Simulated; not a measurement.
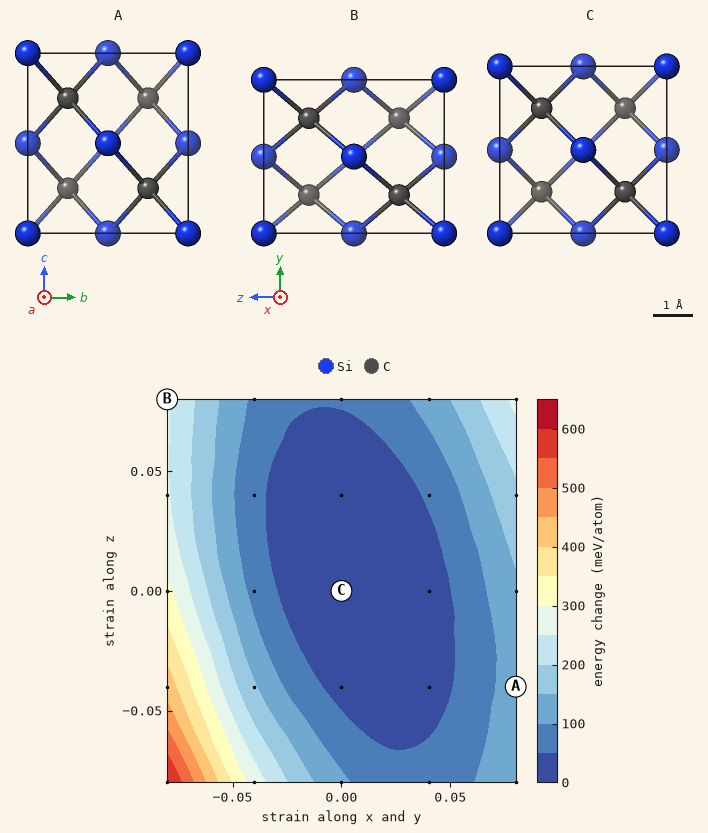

Energy scan for a crystal of SiC (F-43m), in which the cell is strained equally along x and y and separately along z, with the atoms kept at their fractional coordinates. x, y and z are the Cartesian axes of the input. The map is interpolated between the computed points (dots). The lettered frames are marked on it. A ball-and-stick model of the conventional cell (4 times the calculation's cell), seen along the a axis. Lengths and directions refer to the drawn axes.

The calculation used DFT PBE, scalar-relativistic, plane waves, PAW. Settings: plane-wave cutoff 420 eV; k-point mesh 12 × 12 × 12; occupations gaussian; smearing width 0.05 eV; no spin polarisation. Energies (free energies at the smearing named) are counted from the cell as listed in its source, which wasn't relaxed.

> What does the map show?

In pairs of (strain along x and y; strain along z): the lowest computed point lies at (0.000, 0.000) (0 meV/atom), the highest at (−0.080, −0.080) (607 meV/atom). The valley is tilted: raising the in-plane strain is made harder by raising the strain along z (cross term 0.43 of the geometric mean of the two curvatures). Over the ranges scanned the energy rises more along the first axis, the in-plane strain. The pressure runs from −29.1 GPa at (0.080, 0.080) to 97.1 GPa at (−0.080, −0.080). The frames lie at A (0.080, −0.040): 123 meV/atom, B (−0.080, 0.080): 255 meV/atom, C (0.000, 0.000): 0 meV/atom.

Time and hardware: 25 of the runs behind this (PBE single point; inputs of 2 atoms) needed 1.3 to 4.9 s of wall time each (median 3.3 s), on one thread of Arm Neoverse V1. Launch command: `dft run input.yaml --threads 1 --pin off --max-ram 2560MiB --backend cpu --events-out ev --progress --plain --runs-dir out`. The hosts were shared, and the program was a development build.
